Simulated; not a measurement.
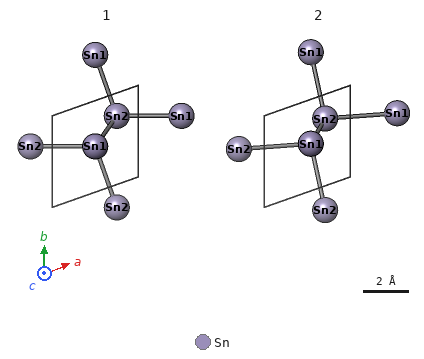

Two geometries of a crystal of Sn (set up in P-1), drawn at one scale. One is the start of a relaxation, the other its converged end. The picture is a ball-and-stick view of the cell of the calculation, reduced to other axes, seen along the c axis. Lengths and directions refer to the drawn axes.

All numbers below come from DFT PBE, scalar-relativistic, plane waves, PAW. Set-up: plane-wave cutoff 420 eV; k-point mesh 10 × 10 × 10; occupations gaussian; smearing width 0.15 eV; no spin polarisation; atoms relaxed in a fixed cell; force threshold 0.01 eV/Å; at most 80 steps.

Which one is relaxed?

Answer. Structure 1 is the relaxed one. Case: all atoms moved at random, sigma 0.25 Å for each component; relaxed back. The energy falls by 499 meV per atom in 3 accepted moves (4 points after the start). Largest force component: 3.1 eV/Å at the start, 0.00055 eV/Å at the end. 1 step only repeated the SCF at the same geometry. The largest moves, 0.24 Å, are those of Sn1 and Sn2. Sn1 goes along [−2 −1 3]. The lattice vectors keep their values. Near-neighbour distances that change, for instance: Sn1–Sn2 2.447 → 2.882 Å, Sn1–Sn2 (another image) 3.223 → 2.882 Å, Sn1–Sn2 (another image) 3.034 → 2.882 Å, Sn1–Sn2 (another image) 2.930 → 2.882 Å. Bond angles that change, for instance: Sn2–Sn1–Sn2 121.9° → 109.5°, Sn2–Sn1–Sn2 97.5° → 109.5°, Sn2–Sn1–Sn2 99.7° → 109.5°. The space group (tolerance 0.01 Å) goes from P-1 (No. 2) to Fd-3m (No. 227). Cost: 62 s on 2 threads of Oxide Virtual Turin-like Processor (Zen 5), with other jobs on the host, peak memory 0.84 GiB.
